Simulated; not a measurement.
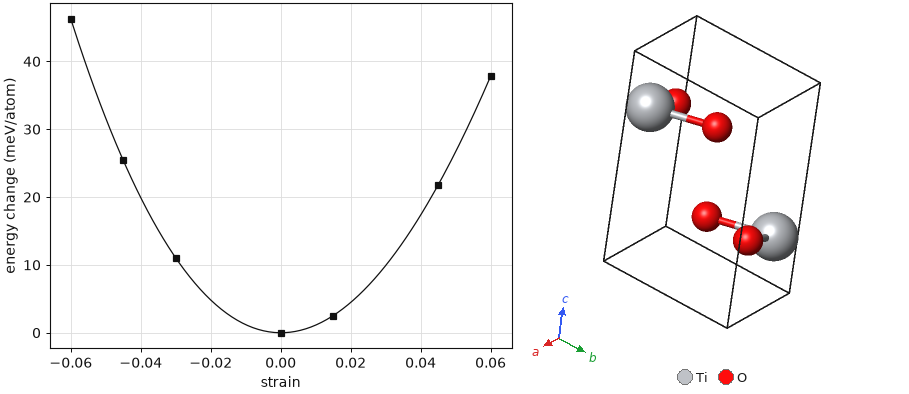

The plot gives the computed energy change against strain for TiO₂, space group I4_1/amd (No. 141). The cell is drawn beside the plot.

The given structure:
```xyz
6
Lattice="2.6712 -2.6713 -0.0202 2.6712 2.6713 -0.0202 -2.6353 0.0000 4.8120" Properties=species:S:1:pos:R:3 pbc="T T T"
Ti    2.0123    2.0036    1.1828
Ti    0.6947   -2.0036    3.5889
O    -0.6440   -0.6679    3.1895
O     3.3510    0.6679    1.5823
O     2.0333   -0.6679    3.9883
O     0.6736    0.6679    0.7834
```

Calculation: homogeneous strain of a crystal along one Voigt pattern with engineering shear, fractional coordinates fixed, by plane-wave density functional theory with PAW datasets, free energies less that of the undisturbed cell, pressure positive in compression; scalar-relativistic. Level: r2SCAN, no spin polarisation.

```tsv
setting	value
wave cutoff	500 eV
k mesh	6×6×6
occupations	Gaussian
smearing width	0.05 eV
k shift	(0, 0, 0) (mesh steps)
start	relaxed
strain pattern	(1, 0, 0, 0, 0, 0) (xx yy zz yz xz xy with engineering shear)
```

From this curve and the settings, what does the calculation give for the tensile stress summed over the strain pattern, pressure and gap on the k mesh at the same points?

The tensile stress summed over the strain pattern rises from −22.7 GPa at strain −0.060 to 16.9 GPa at 0.060, and changes sign near 0.000. The pressure falls from 15.9 GPa at strain −0.060 to −11.4 GPa at 0.060, and changes sign near 0.000. The gap on the k mesh stays open and runs from 2.715 eV at strain −0.060 to 2.356 eV at 0.060.

```
strain  tensile stress summed over the strain pattern (GPa)  pressure (GPa)  gap on the k mesh (eV)
-0.060                                                -22.7            15.9                   2.715
-0.045                                                -16.4            11.4                   2.699
-0.030                                                -10.6             7.3                   2.666
 0.000                                                  0.0             0.0                   2.579
 0.015                                                  4.7            -3.2                   2.529
 0.045                                                 13.1            -8.9                   2.425
 0.060                                                 16.9           -11.4                   2.356
```

Time and hardware: 7 of the runs behind this (r2SCAN single point; inputs of 6 atoms) needed 34 to 53 s of wall time each (median 37 s), on one thread of Intel Xeon at 2.5 GHz (Skylake/Cascade Lake). Launch command: `dft run input.yaml --threads 1 --pin off --max-ram 2560MiB --backend cpu --events-out ev --progress --plain --runs-dir out`. The hosts were shared, so the times are rough. The program was a development build.
